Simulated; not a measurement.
One cell, run at 5 values of the plane-wave cutoff (density cutoff scaled with it).
The run: RbO (Immm, 4 atoms in the cell), by DFT PBEsol, scalar-relativistic, plane waves, PAW; 8×8×8 k-mesh, Gaussian smearing of 0.02 eV.
ΔE is the free energy less its value at the largest setting, 500 eV.
Dashed lines or grey bands mark the tolerance: 1 meV/atom.
The pressure holds the program's Pulay correction for the finite basis; without it, low cutoffs would be much further off.
The atoms sit off their equilibrium sites.
Values: 250 eV, 300 eV, 350 eV, 420 eV and 500 eV.

Q: How do the results converge (to 1 meV/atom and 0.1 GPa)?

A: The free energy at the last setting but one, 420 eV, is still more than 1 meV/atom from the largest setting's value, so the scan doesn't show it converged. It is off by 900 meV/atom at 250 eV, 49 meV/atom at 350 eV and 3.4 meV/atom at 420 eV (always above it). The pressure is within 0.1 GPa of the largest setting's value from 300 eV on. It is −0.59 GPa at 250 eV and −1.18 GPa at 500 eV. The smaller bases give higher energies, which fall towards the limit as the basis grows.

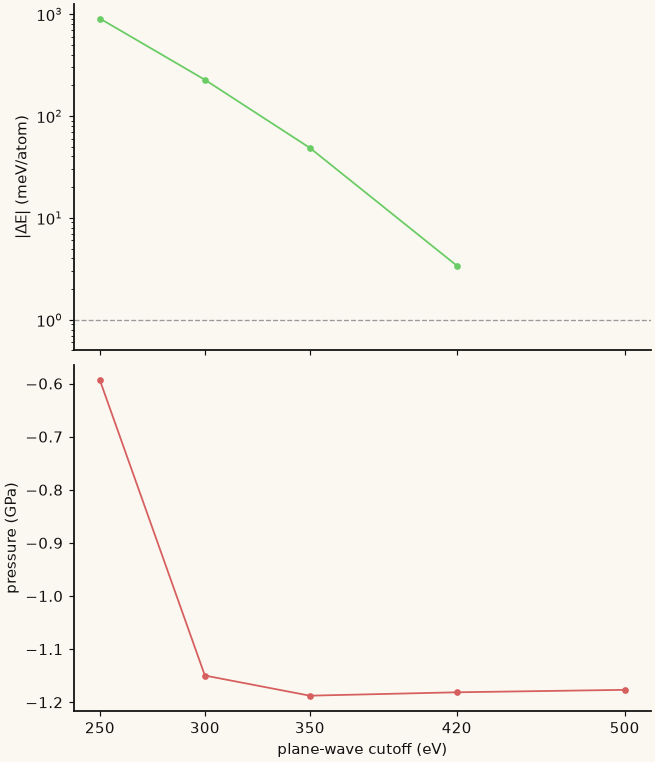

Run times: 5 timed runs behind this (PBEsol single point; inputs of 4 atoms) needed 1.8 to 4.2 s of wall time each (median 2.5 s), on 2 threads (processor not recorded). The program was a development build.
